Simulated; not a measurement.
System: BaLiF₃, space group Pm-3m (No. 221).

Input of the run:
```
crystal:
  lattice:
    - [3.9583220713, 0.0, 0.0]
    - [0.0, 3.9583220713, 0.0]
    - [0.0, 0.0, 3.9583220713]
  atoms:
    - { symbol: Ba, position: [0.0, 0.0, 0.0] }
    - { symbol: Li, position: [0.5, 0.5, 0.5] }
    - { symbol: F, position: [0.0, 0.5, 0.5] }
    - { symbol: F, position: [0.5, 0.5, 0.0] }
    - { symbol: F, position: [0.5, 0.0, 0.5] }
kpoints:
  mp_grid: { grid: [6, 6, 6] }
hamiltonian:
  xc: pbesol
scf:
  occupations: { method: fixed }
phonons:
  method: dfpt
  dielectric: true
  qpoints: [[0, 0, 0]]
  rigid_motions: translations
```

Command:
```bash
dft run input.yaml --threads 2 --pin off --max-ram 29491MiB --backend cpu --events-out ev --progress --plain --runs-dir out
```

Method: Born effective charges by linear response at the zone centre, in units of the proton charge, Cartesian axes of the given cell; DFT, PBEsol, plane waves, PAW. Level: PBEsol, no spin polarisation.

periodic directions 3; potentials PAW; wave cutoff 420 eV; k mesh 6×6×6.

What does the calculation give for the mean Born effective charge of each atom? The cases: Ba; Li; F 1; F 2; F 3.

The largest in size is that of Ba, 2.78 e, and the charges add up to 0.00 e. F 1, F 2 and F 3 are equally anisotropic; for F 1: its diagonal components run from −1.40 to −1.03 e.

| atom | mean Born effective charge (e) | Born charge xx (e) | Born charge zz (e) |
| --- | --- | --- | --- |
| Ba | 2.780 | 2.780 | 2.780 |
| Li | 1.047 | 1.047 | 1.047 |
| F 1 | −1.276 | −1.032 | −1.398 |
| F 2 | −1.276 | −1.398 | −1.032 |
| F 3 | −1.276 | −1.398 | −1.398 |

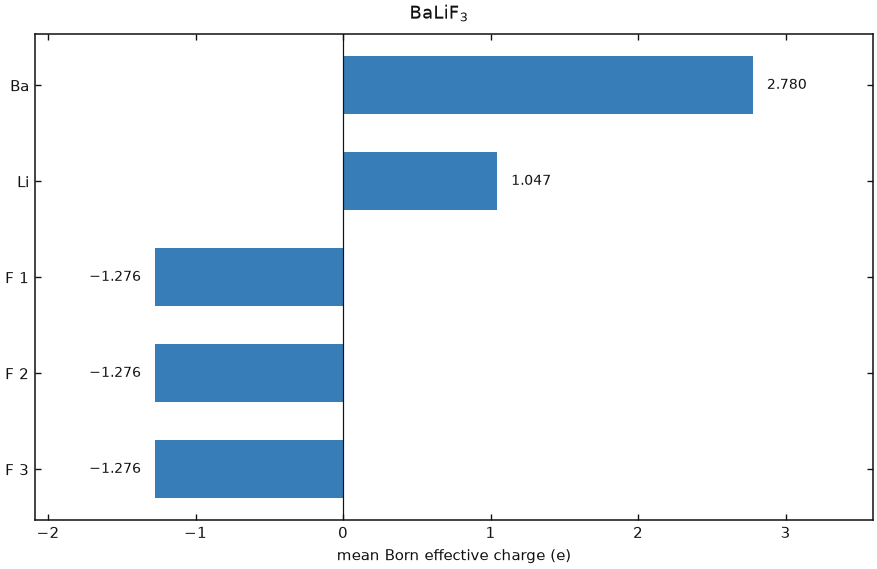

Time and hardware: the PBEsol phonon run behind this needed 29 s on 2 threads of AMD EPYC 7R13 (Zen 3), with a peak memory of 0.87 GiB. The host was shared with other jobs. The program was a development build.
